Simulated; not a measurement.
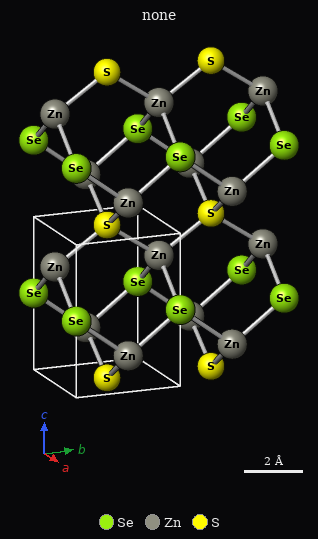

Crystalline Zn2SeS (set up in P-4m2), relaxed (cell and atoms) with several dispersion corrections. The picture shows the result with none. The picture is a ball-and-stick view of the cell of the calculation, repeated 1 × 2 × 2 with one cell outlined, seen slightly off an axis.

Computed with an electronic-structure code: PBEsol, built-in PAW. Settings: plane-wave cutoff 420 eV; k-point mesh 7 × 7 × 5; occupations fermi-dirac; smearing width 0.05 eV; no spin polarisation; cell and atoms relaxed; force threshold 0.01 eV/Å.

| dispersion correction | volume (Å³/atom) | a (Å) | c (Å) |
| --- | --- | --- | --- |
| D3(BJ)-ATM | ? | ? | ? |
| none | 20.730 | 3.885 | 5.493 |
| D4 | 20.352 | 3.862 | 5.459 |
| D3(BJ) | 20.134 | 3.848 | 5.439 |

Q: One row is withheld. What does the calculation give there?

A: With D3(BJ)-ATM the volume falls between D3(BJ) (20.134) and D4 (20.352). The calculation gives 20.226 Å³/atom (a = 3.854 Å, c = 5.447 Å). In order of volume: D3(BJ) < D3(BJ)-ATM < D4 < none; the spread is 3.0 %.

Whether another phase lies lower wasn't checked.

Cost: 4 timed runs behind this (inputs of 4 atoms) took 5.5 to 7.1 s of wall time each, on 2 threads of AMD EPYC 9R45 (Zen 5). Of these: PBEsol cell relaxation, 5.5 s; PBEsol+D3(BJ) cell relaxation, 6.3 s; PBEsol+D4 cell relaxation, 7.1 s. This isn't a like-for-like benchmark. The hosts were shared with other jobs. The program was a development build.
